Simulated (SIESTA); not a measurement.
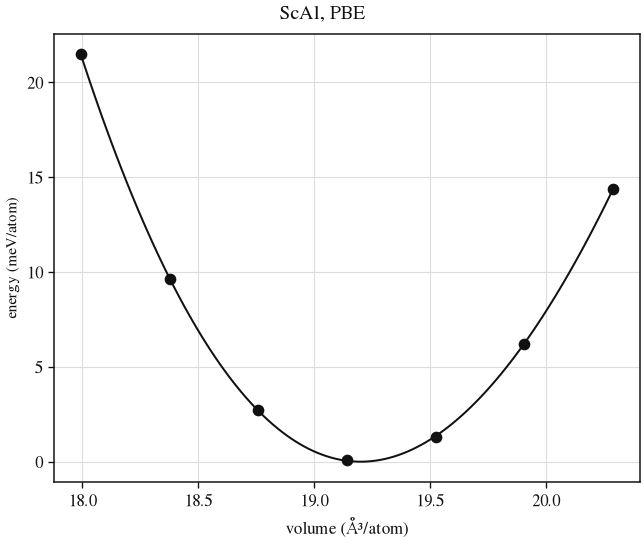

The picture above shows the energy against volume for ScAl, space group Pm-3m (No. 221).

Structure:
```xyz
2
Lattice="3.3703 0.0000 0.0000 0.0000 3.3703 0.0000 0.0000 0.0000 3.3703" Properties=species:S:1:pos:R:3 pbc="T T T"
Sc    1.6852    1.6852    1.6852
Al    0.0000    0.0000    0.0000
```

Calculation (SIESTA 5.4.2): DFT in numerical atomic orbitals with pseudopotentials, no spin polarisation; energies at scaled volumes of the given cell, shape and fractions fixed, counted from the fit's minimum, third-order Birch-Murnaghan fit. Level: PBE.

- k mesh: 8×8×8
- occupations: Fermi–Dirac
- smearing width: 0.05 eV
- potentials: PseudoDojo 0.4 standard, converted to PSML
- program settings: basis DZP, mesh cutoff 800 Ry

This calculation gives: equilibrium volume 19.20 Å³/atom and bulk modulus 81.5 GPa.

Now Al is replaced by Cd on all its sites, which gives ScCd in the same structure. What happens?

The equilibrium volume rises from 19.20 to 22.23 Å³/atom (+16 %) and the bulk modulus falls from 81.5 to 70.1 GPa (−14 %).

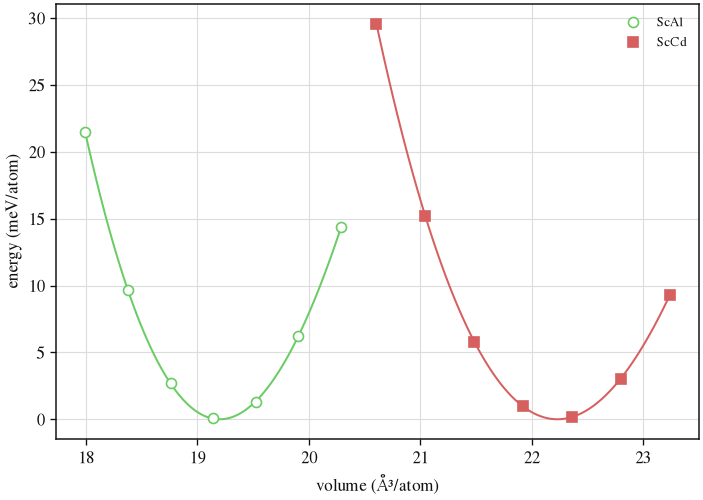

The two results together.

For both, limits of the calculation: mulliken charges of long orbitals.

V0 and the bulk modulus come from third-order Birch–Murnaghan fits.

Of two timed runs behind this (PBE equation of state; inputs of 2 atoms), the shorter needed 15 min of wall time and the longer 17 min, on one thread of Arm Neoverse N1 or Arm Neoverse V1. The hosts were shared, so the times are rough.
